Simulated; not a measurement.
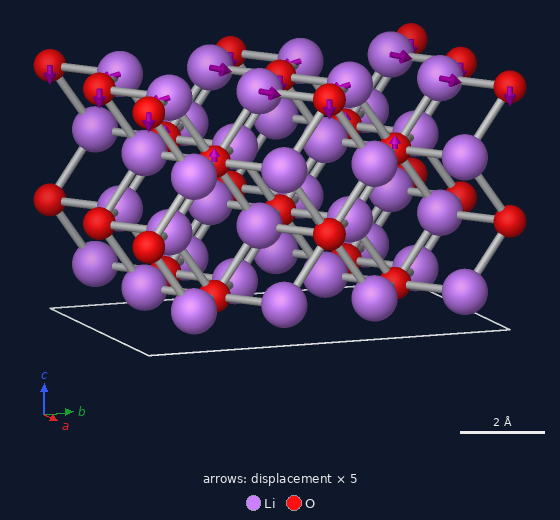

This is a constrained relaxation of a slab of composition Li₂O (cut from the Fm-3m phase). The starting structure is drawn; purple arrows show the displacements, magnified 5 times.

A ball-and-stick model of the cell of the calculation, outlined in the plane, without the vacuum, seen slightly off an axis.

Case: clean slab, lower planes held. The slab is the (1 1 0) face of Li2O. 24 atoms are held fixed.

These are results of an electronic-structure code, DFT PBE, scalar-relativistic, plane waves, PAW, not measurements. Settings: plane-wave cutoff 420 eV; k-point mesh 3 × 2 × 1; occupations gaussian; smearing width 0.05 eV; no spin polarisation; dipole correction; atoms relaxed in a fixed cell; force threshold 0.03 eV/Å; at most 70 steps.

> Describe the change and its energy.

The largest moves, 0.12 Å, are those of Li atoms. By element the largest moves are Li 0.12 Å, O 0.10 Å. The cell stays as it was. Some distances before and after: Li–Li 2.313 → 2.538 Å, Li–Li 2.313 → 2.088 Å, Li–O 2.003 → 1.925 Å, Li–O 2.003 → 2.059 Å. Bond angles that change, for instance: Li–O–Li 70.5° → 65.1°, O–Li–O 109.5° → 114.8°, Li–O–Li 109.5° → 114.8°. The energy falls by 0.708 eV per cell of the calculation in 3 geometry steps. The largest force component left free by the constraints goes from 1.1 to 0.026 eV/Å. Cost: 48 s on 4 threads of Intel(R) Xeon(R) 6975P-C (Granite Rapids) (shared host), peak memory 2.8 GiB.
